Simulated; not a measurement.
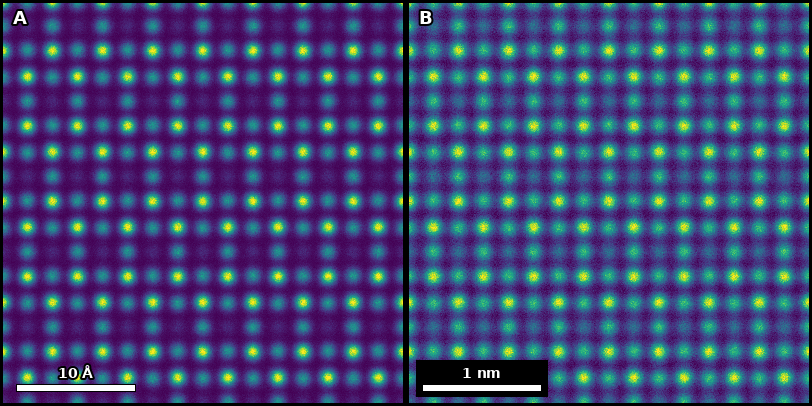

Two simulated images of the same area of AlIn2As3 (Imm2, No. 44) along [001], with a probe of 1.06 Å. One is incoherent Z contrast (Z^1.7 per atom), the other the projected potential of neutral atoms blurred by the probe (iDPC-like, thin sample). Brightness is counted from the darkest point of the image. Shot noise was added. Atomic positions: the end point of a relaxation with DFT PBE, scalar-relativistic, plane waves, PAW.

### Which panel is which, and how can one tell?

A is the Z-contrast image and B the potential image. The columns of 1 Al per repeat reach about 10 % of the brightest peak (1 In) in A but about 35 % in B, mainly since the potential grows much more slowly with atomic number.

The PBE cell relaxation behind this (6 atoms in its input) took 4.3 min on one thread of Intel Xeon 6975P-C (Granite Rapids), with a peak memory of 1.1 GiB. The host was shared with other jobs. The program was a development build.
